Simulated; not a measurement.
## TiSi2: a changed input and its effect

System: TiSi2 (Fddd, 6 atoms in the cell).
Method of run 1: DFT, PBEsol, plane waves, PAW, Ueff = 6 eV on Ti d, no spin polarisation.

The structure derives from an entry of the Crystallography Open Database. Text and figures count atoms from 1; the logs count them from 0 in places.

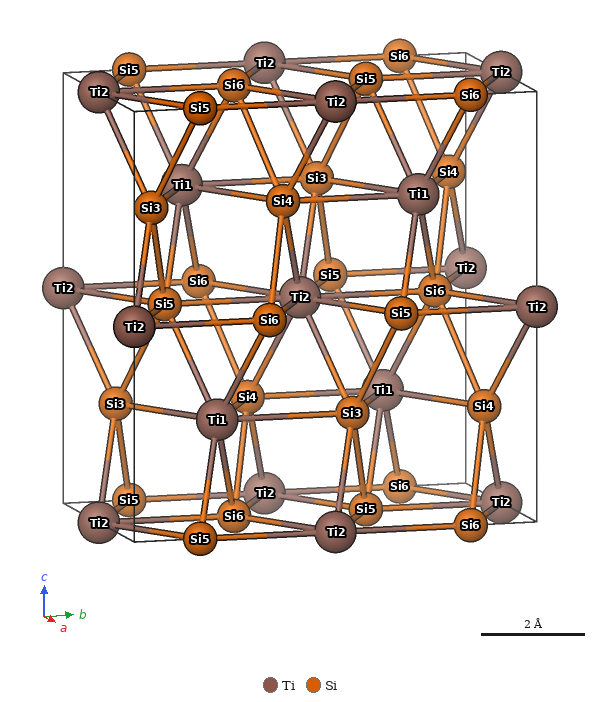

The structure as given in the input (ball-and-stick view of the cell 4 times as large as that of the calculation, set on its symmetry axes, seen slightly off an axis; atoms are numbered from 1 in the order of the input). An atom can appear more than once, as a periodic image.

The input, run 1:
```yaml
crystal:
  lattice:
    - [0.0, 4.0910612953, 4.2480470636]
    - [2.3808780418, 0.0, 4.2480470636]
    - [2.3808780418, 4.0910612953, 0.0]
  atoms:
    - { symbol: Ti, position: [0.75, 0.75, 0.75] }
    - { symbol: Ti, position: [0.5, 0.5, 0.5] }
    - { symbol: Si, position: [0.0861670624, 0.4138329376, 0.0861670624] }
    - { symbol: Si, position: [0.4138329376, 0.0861670624, 0.4138329376] }
    - { symbol: Si, position: [0.1638329376, 0.8361670624, 0.1638329376] }
    - { symbol: Si, position: [0.8361670624, 0.1638329376, 0.8361670624] }
basis:
  ecutwfc: 420
kpoints:
  mp_grid: { grid: [10, 10, 10] }
hamiltonian:
  xc: pbesol
  hubbard: { sites: [{ species: Ti, l: d, u_eff: 6.0 }], double_counting: fll }
scf:
  occupations: { method: gaussian, width: 0.15 }
  initial_density: { chi_scale: 0.0 }
output:
  forces: true
  eigenvalues: true
  stress: true
```

Launched with:
```bash
dft run input.yaml --threads 2 --pin off --max-ram 5120MiB --backend cpu --events-out ev --progress --plain --runs-dir out
```

Hardware: 2 threads of Intel Xeon (Granite Rapids), 32 GiB of memory available, shared host.

Output, shortened to warnings, some set-up lines, iterations and results (run 1):
```
Basis set: ecut = 420 eV, 1601 PW (Γ), exchange–correlation on 80×72×64 points (8 copies of the dense FFT grid, shifted against one another)
Symmetry: 8 space group operations
k-points: 171 of 1000
Initial density: superposition of atomic densities (chi_scale 0, normalization cell)
[...]
SCF iter   1: F=—  HF=-7425.824347 eV  |F-HF|=—  |Δ(HF+E_count)|=         —  Δρ=7.67e-2  dr2=6.23e0  ethr=3.10e-3  ⟨swp⟩=6.2  Hψ=22889  notcnv=0
SCF iter   2: F=—  HF=-7424.612978 eV  |F-HF|=—  |Δ(HF+E_count)|=    1.21e0  Δρ=2.39e-2  dr2=4.31e-1  ethr=3.10e-3  ⟨swp⟩=3.3  Hψ=10937  notcnv=0  defer=197
SCF iter   3: F=—  HF=-7424.872367 eV  |F-HF|=—  |Δ(HF+E_count)|=   2.59e-1  Δρ=1.62e-2  dr2=2.88e-1  ethr=1.08e-3  ⟨swp⟩=2.7  Hψ=6137  notcnv=0  defer=200
SCF iter   4: F=—  HF=-7424.952788 eV  |F-HF|=—  |Δ(HF+E_count)|=   8.04e-2  Δρ=3.73e-3  dr2=9.99e-3  ethr=7.21e-4  ⟨swp⟩=2.6  Hψ=7531  notcnv=0  defer=201
SCF iter   5: F=—  HF=-7424.962817 eV  |F-HF|=—  |Δ(HF+E_count)|=   1.00e-2  Δρ=2.01e-3  dr2=2.88e-3  ethr=2.50e-5  ⟨swp⟩=2.3  Hψ=7691  notcnv=0  defer=197
SCF iter   6: F=—  HF=-7424.966942 eV  |F-HF|=—  |Δ(HF+E_count)|=   4.12e-3  Δρ=1.15e-3  dr2=9.54e-4  ethr=7.19e-6  ⟨swp⟩=3.0  Hψ=8898  notcnv=0  defer=197
SCF iter   7: F=—  HF=-7424.967726 eV  |F-HF|=—  |Δ(HF+E_count)|=   7.84e-4  Δρ=2.72e-4  dr2=6.16e-5  ethr=2.38e-6  ⟨swp⟩=2.1  Hψ=7531  notcnv=0  defer=195
SCF iter   8: F=—  HF=-7424.967757 eV  |F-HF|=—  |Δ(HF+E_count)|=   3.17e-5  Δρ=1.04e-4  dr2=3.56e-6  ethr=1.54e-7  ⟨swp⟩=2.0  Hψ=5963  notcnv=0  defer=196
SCF iter   9: F=—  HF=-7424.967786 eV  |F-HF|=—  |Δ(HF+E_count)|=   2.87e-5  Δρ=4.23e-5  dr2=9.90e-7  ethr=8.91e-9  ⟨swp⟩=2.9  Hψ=8029  notcnv=0  defer=196
SCF iter  10: F=-7424.967789 eV  HF=-7424.967789 eV  |F-HF|=6.23e-8  |Δ(HF+E_count)|=   3.29e-6  Δρ=1.04e-5  dr2=4.65e-8  ethr=2.50e-10  ⟨swp⟩=9.7  Hψ=25460  notcnv=0
SCF 1 converged in 10 iterations: F = -7424.967789 eV  dr2 = 4.65e-8
SCF converged after 10 iterations
Free energy (F): -7424.967789 eV
Harris-Foulkes:  -7424.967789 eV  (|F-HF|=6.23e-8)
Internal energy: -7424.948553 eV  (E = F + TS)
E sigma→0 (E₀):  -7424.958171 eV
Entropy (-TS):   -0.019237 eV (-3.206 meV/atom)
Fermi energy:    13.221104 eV
--- Per-component energies (eV) ---
  E_band       = -214.032853
  E_kinetic    = 719.916820
  E_local      = -1994.994738  (includes V_loc(G=0)·N_el)
  E_nonlocal   = 118.256389
  E_hartree    = 863.905107
  E_xc         = -422.013773
  E_vxc        = -443.251739  (∫ρ·V_xc dr)
  E_hubbard    = 12.410222  (on-site DFT+U / exact-exchange correction)
  E_vhub       = 6.481570  (the Hubbard potential's part of the band-sum identity)
  E_paw        = -4038.826021  (= ΣΔE_a)
  E_vpaw       = -348.256962  (= ΣTr[D̂ρ^β])
  E_aug_tail   = 0.000214  (compensation charges beyond the density's cutoff)
  E_ewald      = -2684.007784
  E_core_change = 0.405011  (= ΣΔE_core)
  E_smearing   = -0.019237  (= −TS)
  E_closure    = -0.000000  (closes the sum)
  Σ components = -7424.967789   (vs F -7424.967789, Δ=0.00e0)
--- Forces (eV/Å), atoms counted from 1 ---
  atom   1  Ti    -0.00000000     0.00000000    -0.00000000
  atom   2  Ti     0.00000000     0.00000000     0.00000000
  atom   3  Si     0.00000000     0.17906642    -0.00000000
  atom   4  Si    -0.00000000    -0.17906642    -0.00000000
  atom   5  Si    -0.00000000    -0.17906642     0.00000000
  atom   6  Si     0.00000000     0.17906642     0.00000000
  max |Σ_I F_I| component: 0.00e0 eV/Å
--- Stress (GPa, compression-positive) ---
        5.774343       0.000000      -0.000000
        0.000000       7.485056       0.000000
       -0.000000       0.000000       3.285030
  P = ⅓ Tr σ = 5.5148 GPa (55.148 kbar)
Occupation matrices written to [file]
```

For run 2 the input was changed thus:
```diff
-  hubbard: { sites: [{ species: Ti, l: d, u_eff: 6.0 }], double_counting: fll }
-  initial_density: { chi_scale: 0.0 }
```

Predict how the results change.

The total energies belong to different models, so their difference says nothing on which is more stable or more accurate. The pressure goes from 5.51 to 0.01 GPa. The largest force goes from 0.179 to 0.003 eV/Å. The SCF takes 6 iterations against 10. On the same kind of shared host run 2 took about 0.45 times as long. The two runs start from different initial densities, which also moves the count.

Output, shortened to warnings, some set-up lines, iterations and results (run 2):
```
Basis set: ecut = 420 eV, 1601 PW (Γ), exchange–correlation on 80×72×64 points (8 copies of the dense FFT grid, shifted against one another)
Symmetry: 8 space group operations
k-points: 171 of 1000
Initial density: superposition of atomic densities (neutral atoms: chi_scale 0, normalization atom), corrected by the library's trained network
[...]
SCF iter   1: F=—  HF=-7437.808062 eV  |F-HF|=—  |Δ(HF+E_count)|=         —  Δρ=4.13e-3  dr2=2.08e-2  ethr=1.77e-3  ⟨swp⟩=6.0  Hψ=21866  notcnv=0
SCF iter   2: F=—  HF=-7437.804552 eV  |F-HF|=—  |Δ(HF+E_count)|=   3.51e-3  Δρ=2.44e-3  dr2=6.99e-3  ethr=5.21e-5  ⟨swp⟩=1.0  Hψ=5814  notcnv=0
SCF iter   3: F=—  HF=-7437.802873 eV  |F-HF|=—  |Δ(HF+E_count)|=   1.68e-3  Δρ=2.43e-4  dr2=6.34e-5  ethr=1.75e-5  ⟨swp⟩=2.0  Hψ=6050  notcnv=0
SCF iter   4: F=—  HF=-7437.802858 eV  |F-HF|=—  |Δ(HF+E_count)|=   1.55e-5  Δρ=9.28e-5  dr2=7.57e-6  ethr=1.59e-7  ⟨swp⟩=2.0  Hψ=6381  notcnv=0
SCF iter   5: F=—  HF=-7437.802857 eV  |F-HF|=—  |Δ(HF+E_count)|=   1.33e-6  Δρ=2.21e-5  dr2=2.62e-7  ethr=1.89e-8  ⟨swp⟩=2.7  Hψ=7281  notcnv=0
SCF iter   6: F=-7437.802857 eV  HF=-7437.802857 eV  |F-HF|=9.64e-9  |Δ(HF+E_count)|=   1.85e-8  Δρ=3.44e-6  dr2=1.31e-8  ethr=2.50e-10  ⟨swp⟩=8.3  Hψ=18863  notcnv=0
SCF 1 converged in 6 iterations: F = -7437.802857 eV  dr2 = 1.31e-8
SCF converged after 6 iterations
Free energy (F): -7437.802857 eV
Harris-Foulkes:  -7437.802857 eV  (|F-HF|=9.64e-9)
Internal energy: -7437.778625 eV  (E = F + TS)
E sigma→0 (E₀):  -7437.790741 eV
Entropy (-TS):   -0.024232 eV (-4.039 meV/atom)
Fermi energy:    12.748304 eV
--- Per-component energies (eV) ---
  E_band       = -206.269343
  E_kinetic    = 721.508522
  E_local      = -2013.345983  (includes V_loc(G=0)·N_el)
  E_nonlocal   = 120.115853
  E_hartree    = 879.731364
  E_xc         = -421.399813
  E_vxc        = -442.553540  (∫ρ·V_xc dr)
  E_paw        = -4040.786012  (= ΣΔE_a)
  E_vpaw       = -351.452079  (= ΣTr[D̂ρ^β])
  E_aug_tail   = 0.000217  (compensation charges beyond the density's cutoff)
  E_ewald      = -2684.007784
  E_core_change = 0.405011  (= ΣΔE_core)
  E_smearing   = -0.024232  (= −TS)
  E_closure    = -0.000000  (closes the sum)
  Σ components = -7437.802857   (vs F -7437.802857, Δ=0.00e0)
--- Forces (eV/Å), atoms counted from 1 ---
  atom   1  Ti    -0.00000000     0.00000000    -0.00000000
  atom   2  Ti     0.00000000     0.00000000     0.00000000
  atom   3  Si     0.00000000     0.00302891    -0.00000000
  atom   4  Si    -0.00000000    -0.00302891    -0.00000000
  atom   5  Si    -0.00000000    -0.00302891     0.00000000
  atom   6  Si     0.00000000     0.00302891     0.00000000
  max |Σ_I F_I| component: 1.39e-17 eV/Å
--- Stress (GPa, compression-positive) ---
       -0.003835       0.000000      -0.000000
        0.000000      -0.025928       0.000000
       -0.000000       0.000000       0.055464
  P = ⅓ Tr σ = 0.0086 GPa (0.086 kbar)
```

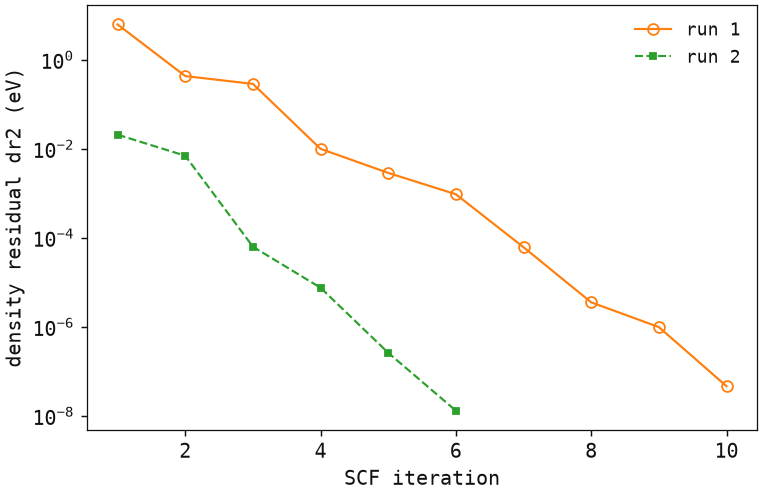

Convergence of the two runs: density residual dr2 against the SCF iteration. Run 1 takes 10 iterations in all, and run 2 takes 6.

The two runs side by side:

| quantity | run 1 | run 2 |
| --- | --- | --- |
| outcome | converged | converged |
| free energy per atom (eV) | −1237.4946 | −1239.6338 |
| energy per atom, smearing taken to zero (eV) | −1237.4930 | −1239.6318 |
| gap on the mesh (eV) | 0.00 | 0.00 |
| pressure (GPa) | 5.51 | 0.01 |
| largest force (eV/Å) | 0.179 | 0.003 |
| SCF iterations | 10 | 6 |
| irreducible k-points | 171 | 171 |
| plane waves at Γ | 1601 | 1601 |
| wall time (shared host) | 11 s | 5.2 s |
